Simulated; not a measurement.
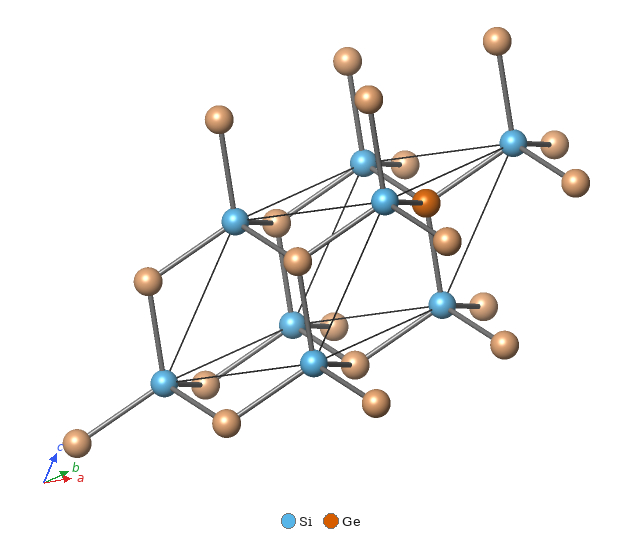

Structure drawing (ball-and-stick), viewed from a general direction. The box is the simulation cell; atoms on or close to its faces, edges and corners are drawn wherever they repeat. Periodic images bonded to atoms of the box are shown as well, in fainter colours.

Input
```yaml
crystal:
  lattice:
    - [0.0, 3.083251653, 2.77146216]
    - [3.083251653, 0.0, 2.77146216]
    - [3.083251653, 3.083251653, 0.0]
  atoms:
    - { symbol: Si, position: [0.0, 0.0, 0.0] }
    - { symbol: Ge, position: [0.75, 0.75, 0.75] }
basis:
  ecutwfc: 500
kpoints:
  mp_grid: { grid: [8, 8, 8] }
hamiltonian:
  xc: r2scan
scf:
  occupations: { method: gaussian, width: 0.05 }
output:
  forces: true
  stress: true
  eigenvalues: true
```
Run as:
```sh
dft run input.yaml --threads 1 --pin off --max-ram 1228MiB --backend cpu --events-out ev --progress --plain --runs-dir out
```

The calculation used DFT r2SCAN, scalar-relativistic, plane waves, PAW, with wavefunction cutoff 500 eV, k-point mesh 8×8×8, Gaussian smearing of 0.05 eV, no spin polarisation.

**What does the calculation say: metal or gapped?**

A semiconductor at this level, with a gap of 0.29 eV on the k-mesh (the true edges may lie between mesh points, so the gap can be somewhat smaller).

**State the hydrostatic pressure.**

The computed pressure is -10.8 GPa (stretched: it would shrink). The stress isn't hydrostatic: its largest component is 13.3 GPa in size.

It derives from a structure listed in the Materials Project. The cell was then strained or its atoms displaced on purpose. The program was used for an electronic-structure calculation on it.

At this level of theory the cell isn't at rest (stretched, at -11 GPa), so its distances can differ from those at equilibrium, the more so the softer the solid.

Run time: the r2SCAN single point behind this (2 atoms in its input) took 8.3 s (wall time) on one thread (processor not recorded). The program was a development build.
